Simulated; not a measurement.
# Energy of ZnS along a strain of the cell

System: ZnS (P6₃mc, 4 atoms in the cell).
Method: DFT PBE, scalar-relativistic, plane waves, PAW, no spin polarisation.

The 9 runs differ only in the geometry, by a strain of the cell at fixed fractional positions. Against run 5, the strain is εxx = η and εyy = η. The structure derives from an entry of the Crystallography Open Database.

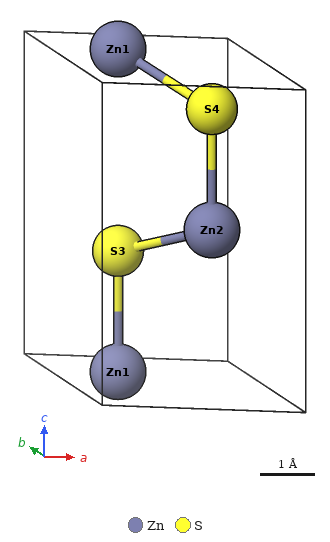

Figure 1. The structure of run 5 (ball-and-stick view of the cell of the calculation, seen slightly off an axis; atoms are numbered from 1 in the order of the input).

## Input of run 5
```yaml
crystal:
  lattice:
    - [3.8647204538, 0.0, 0.0]
    - [-1.9323602269, 3.3469460915, 0.0]
    - [0.0, 0.0, 6.3053333047]
  atoms:
    - { symbol: Zn, position: [0.3333333333, 0.6666666667, 0.0052197899] }
    - { symbol: Zn, position: [0.6666666667, 0.3333333333, 0.5052197899] }
    - { symbol: S, position: [0.3333333333, 0.6666666667, 0.3797802101] }
    - { symbol: S, position: [0.6666666667, 0.3333333333, 0.8797802101] }
basis:
  ecutwfc: 420
kpoints:
  mp_grid: { grid: [12, 12, 4] }
hamiltonian:
  xc: pbe
scf:
  occupations: { method: gaussian, width: 0.05 }
output:
  forces: true
  stress: true
  eigenvalues: true
```

Command:
```bash
dft run input.yaml --threads 1 --pin off --max-ram 2560MiB --backend cpu --events-out ev --progress --plain --runs-dir out
```

Run 6 differs from it as follows:
```diff
-    - [3.8647204538, 0.0, 0.0]
-    - [-1.9323602269, 3.3469460915, 0.0]
+    - [3.8839479188, 0.0, 0.0]
+    - [-1.9419739594, 3.3635975646, 0.0]
```

## Results, with one run withheld

| run | strain parameter η (%) | free energy per atom, from the lowest run given (meV) | pressure (GPa) | gap on the mesh (eV) |
| --- | --- | --- | --- | --- |
| 1 | −2.4876 | 9.07 | 3.08 | 2.21 |
| 2 | −1.9900 | 4.75 | 2.24 | 2.18 |
| 3 | −1.4925 | 1.75 | 1.45 | 2.15 |
| 4 | −0.9950 | 0.00 | 0.70 | 2.11 |
| 5 | 0.0000 | 0.01 | −0.68 | 2.04 |
| 6 | 0.4975 | ? | ? | ? |
| 7 | 0.9950 | 4.35 | −1.90 | 1.97 |
| 8 | 1.2438 | 6.06 | −2.19 | 1.95 |
| 9 | 1.4925 | 8.00 | −2.46 | 1.93 |

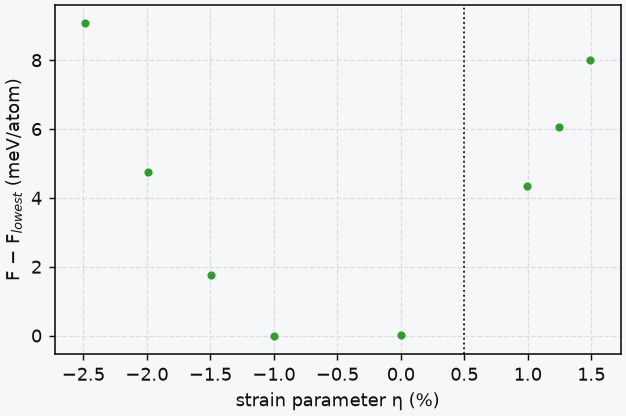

Figure 2. Free energy per atom of the runs given; the dotted line marks run 6.

Fit the runs given and predict run 6.

A cubic polynomial in the coordinate, fitted to the 8 runs given, misses them by under 0.01 meV per atom. With x = η + 0.4042, it reads F = −0.54159 + 0.46213 x + 2.276 x² − 0.076617 x³ (meV per atom). At run 6 it gives 1.67 meV per atom, and the run itself gives 1.67. The fit has its minimum at η = −0.5052 %. The gap on the mesh goes, without turning, from 2.21 eV in run 1 to 1.93 eV in run 9; run 6 has 2.01 eV. These are gaps of this functional on this mesh, which can miss the band edges; they aren't the measured gap.

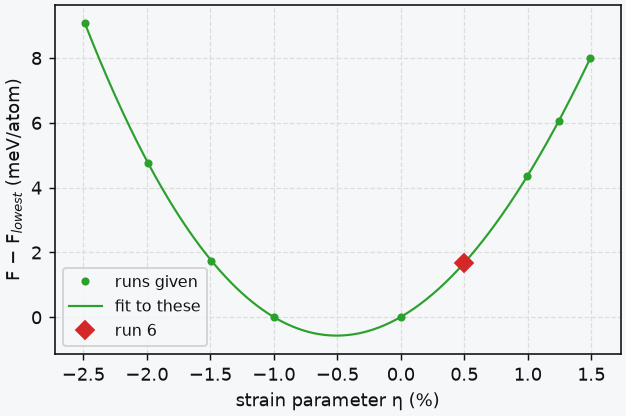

Figure 3. The fit and the withheld run.

## Output, shortened to warnings, some set-up lines, iterations and results (run 6)
```
Basis set: ecut = 420 eV, 1653 PW (Γ), exchange–correlation on 54×54×90 points (8 copies of the dense FFT grid, shifted against one another)
Symmetry: 12 space group operations
k-points: 57 of 576 (time reversal used)
Initial density: superposition of atomic densities (neutral atoms: chi_scale 0, normalization atom), corrected by the library's trained network
[...]
SCF iter   1: F=—  HF=-8445.447923 eV  |F-HF|=—  |Δ(HF+E_count)|=         —  Δρ=5.19e-4  dr2=2.65e-4  ethr=1.77e-3  ⟨swp⟩=5.5  Hψ=5794  notcnv=0
SCF iter   2: F=—  HF=-8445.448496 eV  |F-HF|=—  |Δ(HF+E_count)|=   5.73e-4  Δρ=4.14e-4  dr2=1.28e-4  ethr=7.36e-7  ⟨swp⟩=2.9  Hψ=3030  notcnv=0
SCF iter   3: F=—  HF=-8445.448586 eV  |F-HF|=—  |Δ(HF+E_count)|=   9.02e-5  Δρ=2.32e-4  dr2=2.38e-5  ethr=3.55e-7  ⟨swp⟩=2.0  Hψ=2250  notcnv=0
SCF iter   4: F=—  HF=-8445.448514 eV  |F-HF|=—  |Δ(HF+E_count)|=   7.18e-5  Δρ=7.97e-5  dr2=5.61e-6  ethr=6.60e-8  ⟨swp⟩=2.0  Hψ=2166  notcnv=0
SCF iter   5: F=—  HF=-8445.448514 eV  |F-HF|=—  |Δ(HF+E_count)|=   4.97e-7  Δρ=3.20e-5  dr2=8.97e-7  ethr=1.56e-8  ⟨swp⟩=2.0  Hψ=1606  notcnv=0
SCF iter   6: F=-8445.448515 eV  HF=-8445.448515 eV  |F-HF|=7.31e-8  |Δ(HF+E_count)|=   1.32e-6  Δρ=1.12e-5  dr2=9.95e-8  ethr=2.78e-10  ⟨swp⟩=3.0  Hψ=5335  notcnv=0
SCF 1 converged in 6 iterations: F = -8445.448515 eV  dr2 = 9.95e-8
SCF converged after 6 iterations
Free energy (F): -8445.448515 eV
Harris-Foulkes:  -8445.448515 eV  (|F-HF|=7.31e-8)
Internal energy: -8445.448515 eV  (E = F + TS)
E sigma→0 (E₀):  -8445.448515 eV
Fermi energy:    6.253050 eV
--- Per-component energies (eV) ---
  E_band       = -4.402205
  E_kinetic    = 474.638306
  E_local      = -4144.211656  (includes V_loc(G=0)·N_el)
  E_nonlocal   = 1286.291313
  E_hartree    = 1731.515655
  E_xc         = -467.634609
  E_vxc        = -277.545128  (∫ρ·V_xc dr)
  E_paw        = -4858.107290  (= ΣΔE_a)
  E_vpaw       = -806.606181  (= ΣTr[D̂ρ^β])
  E_aug_tail   = -0.000701  (compensation charges beyond the density's cutoff)
  E_ewald      = -2467.939532
  E_smearing   = -0.000000  (= −TS)
  E_closure    = -0.000000  (closes the sum)
  Σ components = -8445.448515   (vs F -8445.448515, Δ=0.00e0)
--- Forces (eV/Å), atoms counted from 1 ---
  atom   1  Zn     0.00000000    -0.00000000    -0.05384574
  atom   2  Zn    -0.00000000     0.00000000    -0.05384574
  atom   3  S     -0.00000000    -0.00000000     0.05384088
  atom   4  S      0.00000000     0.00000000     0.05384088
  max |Σ_I F_I| component: 9.73e-6 eV/Å
--- Stress (GPa, compression-positive) ---
       -1.709914       0.000000       0.000000
        0.000000      -1.709914      -0.000000
       -0.000000       0.000000      -0.509662
  P = ⅓ Tr σ = -1.3098 GPa (-13.098 kbar)
```

Cost: 8 timed runs behind this (PBE single point; inputs of 4 atoms) needed 7.8 to 9 s of wall time each (median 8.1 s), on one thread of Arm Neoverse V2. The hosts were shared, and the program was a development build.
